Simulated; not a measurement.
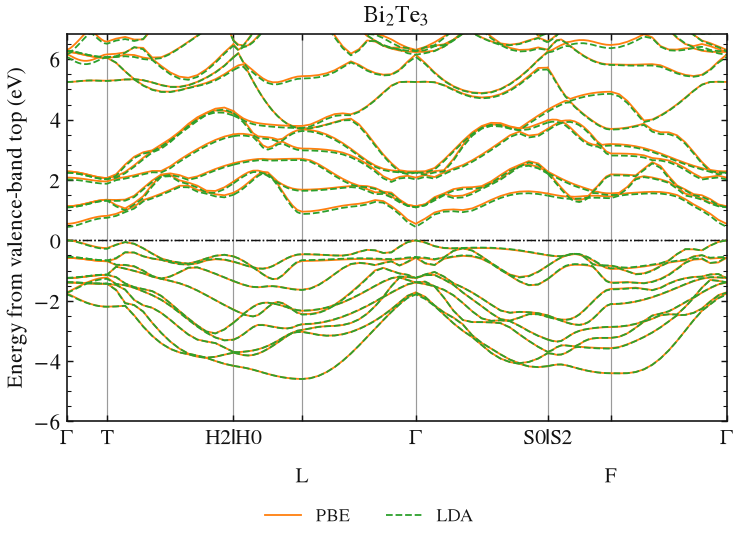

Band structures of Bi₂Te₃, space group R-3m, 5 atoms in the cell, by two methods on the same cell. Each is counted from its own valence-band top.

### How do the methods compare?

PBE gives a gap of 0.55 eV along the path and LDA gives a gap of 0.45 eV along the path. Over the top 3 filled bands the two differ by 0.01 eV on average.

Settings. PBE: DFT PBE, scalar-relativistic, plane waves, PAW, no spin polarisation, 12×12×12 k mesh, 420 eV cutoff, Gaussian smearing of 0.02 eV. LDA: DFT LDA, scalar-relativistic, plane waves, PAW, no spin polarisation, 12×12×12 k mesh, 420 eV cutoff, Gaussian smearing of 0.02 eV.

Spin-orbit coupling is left out, which matters for Bi and Te.

Timing: of two timed runs behind this (inputs of 5 atoms), the shorter took 2.9 min of wall time and the longer 3.6 min, on 2 threads of Arm Neoverse V2. The hosts were shared, so the times are rough. The program was a development build.
